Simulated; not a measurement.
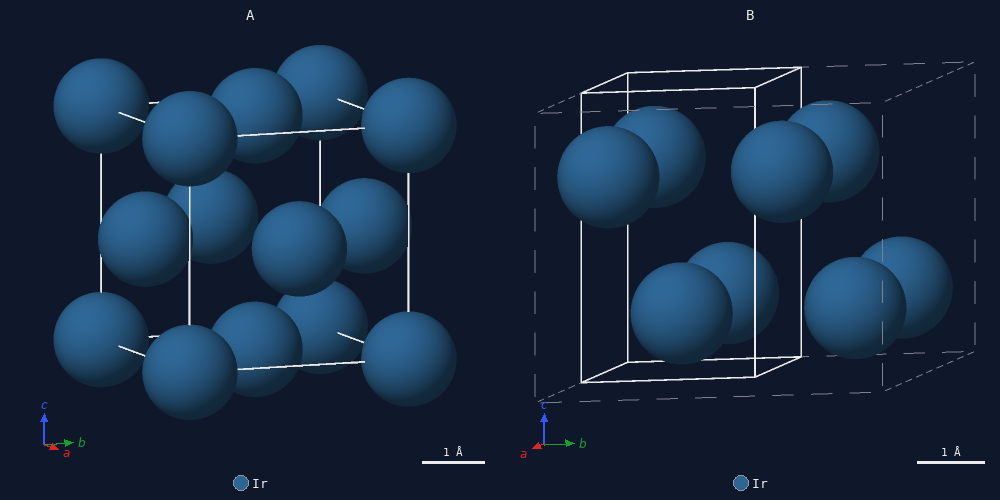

Two structures of Ir, each relaxed (cell and atoms) at zero pressure; conventional cells in solid outline, small ones repeated, each panel with its own scale. Alike in all runs: unnamed code; functional PBEsol; potentials all-electron LAPW, scalar-relativistic; basis error allowed 0.001 eV/atom; occupations fermi-dirac, width 0.05 eV; no spin polarisation; no spin-orbit coupling.

Give the type and space group of each panel.

Answer. A: face-centred cubic (Cu type), Fm-3m; B: hexagonal close-packed (Mg type), P6₃/mmc.

Rank them by energy, lowest first.

Answer. A, then B (+111 meV/atom), static energies at zero smearing.

Collect the results in a table.

Answer.
| panel | space group | E − E(lowest) (meV/atom) | volume (Å³/atom) |
| --- | --- | --- | --- |
| A | Fm-3m | 0 | 14.0 |
| B | P6₃/mmc | 111 | 14.1 |

The starts are database entries or structure types tried for this composition, and the most stable form need not be among them.

Caveat: spin-orbit coupling is left out, which matters for Ir, if less for volumes and forces than for levels.

Timing: of two timed runs behind this (PBEsol cell relaxation), the shorter needed 7.4 s of wall time and the longer 2 min, on one thread of AMD EPYC 9R45 (Zen 5) or Intel Xeon Platinum 8259CL (Skylake/Cascade Lake). The hosts were shared, so the times are rough. The program was a development build.
